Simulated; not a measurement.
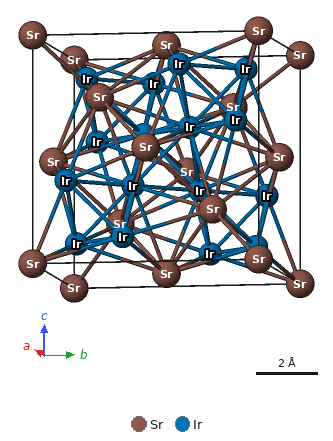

Phonons of crystalline SrIr$_{2}$, space group Fd-3m (No. 227), at the zone centre. The picture is a ball-and-stick view of the conventional cell (4 times the calculation's cell), seen from a free direction. Lengths and directions refer to the drawn axes.

Theory: DFT LDA, scalar-relativistic, plane waves, PAW. Set-up: plane-wave cutoff 420 eV; k-point mesh 8 × 8 × 8; occupations fermi dirac; smearing width 0.15 eV; no spin polarisation.

The frequencies depend somewhat on the k-mesh and the smearing.

Which optical modes does it have, at what frequencies, and is it stable there?

The calculation's cell holds 6 atoms, so there are 15 optical modes, in 6 levels. The optical modes span 2T₁u + E_u + T₂u + T₂g + A₂u. No level is unstable.

| level | symmetry | frequency (cm⁻¹) | activity |
| --- | --- | --- | --- |
| 1 | T₁u | 56 | infrared-active |
| 2 | E_u | 60 | silent |
| 3 | T₂u | 95 | silent |
| 4 | T₁u | 158 | infrared-active |
| 5 | T₂g | 166 | Raman-active |
| 6 | A₂u | 205 | silent |

In this calculation the crystal has no gap, so free carriers would screen its infrared response.

The displacement patterns (one member of each degenerate set):

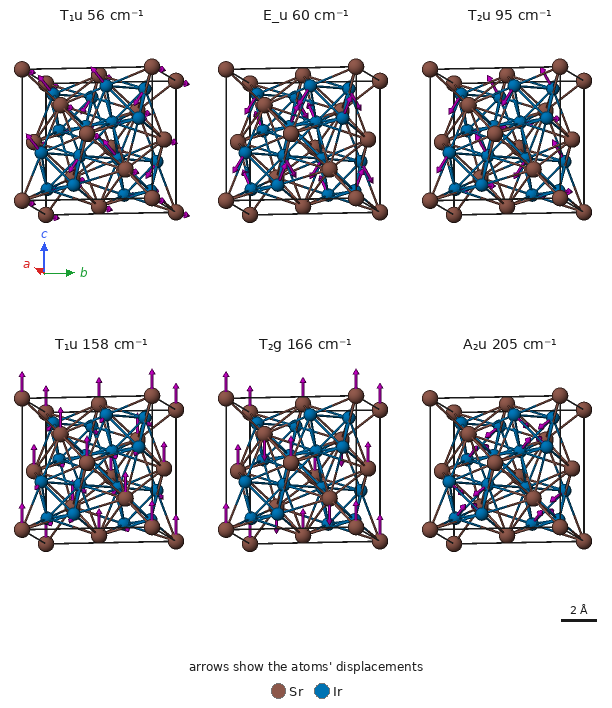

The LDA phonon run behind this needed 4.2 min on 2 threads of Intel Xeon at 2.5 GHz (Skylake/Cascade Lake), with a peak memory of 2.4 GiB. Command: `dft run input.yaml --threads 2 --pin off --max-ram 6144MiB --backend cpu --events-out ev --progress --plain --runs-dir out`. The host was shared, and the program was a development build.
